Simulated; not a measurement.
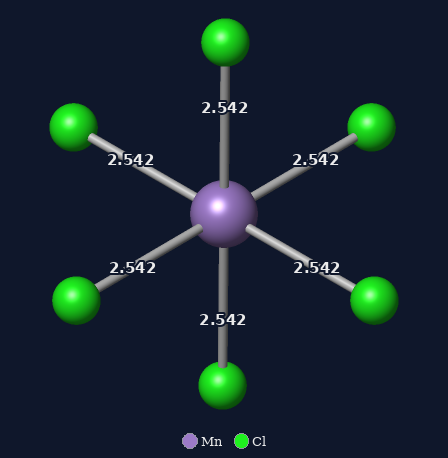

The surroundings of site Mn1 (at 0.000, 0.000, 0.000) in MnCl2 in space group R-3m, with bond lengths in Å.

Origin of the cell: a calculation's input that goes back to an entry of the Crystallography Open Database (an earlier step may have relaxed or displaced it).

```
CELL_PARAMETERS angstrom
3.69422 0.00000 0.00000
-1.84711 3.19929 0.00000
0.00000 0.00000 18.17244
ATOMIC_POSITIONS crystal
Mn 0.00000 0.00000 0.00000
Cl 0.33333 0.66667 0.92391
Cl 0.00000 0.00000 0.74276
Mn 0.66667 0.33333 0.33333
Cl 0.00000 0.00000 0.25724
Cl 0.66667 0.33333 0.07609
Mn 0.33333 0.66667 0.66667
Cl 0.66667 0.33333 0.59057
Cl 0.33333 0.66667 0.40943
```

Bond valence s = exp((R0 − d)/b), R0 fitted to published crystal structures with b = 0.37 Å; R0 in Å: Mn2+–Cl 2.147.

Calculate the bond-valence sum of Mn1 from the bonds drawn.

Answer. 6 × 0.344 = 2.06 v.u., against a formal valence of 2: a close match.

And over the whole structure?

Answer.
```csv
site,"x, y, z",formal valence,bond-valence sum,difference
Mn1,"0.000, 0.000, 0.000",+2,2.08,0.08
Cl1,"0.333, 0.667, 0.924",−1,1.04,0.04
```

These sums include all anions within 5 Å. The global instability index (root mean square of the differences over all atoms) is 0.05 v.u.: little strain. The cell was not relaxed for this table, and a volume that is off by a few per cent shifts all sums together.

Time and hardware: the calculation behind this (3 atoms in its input, 2 SCF iterations) took 82 s on one thread (processor not recorded). The program was a development build.
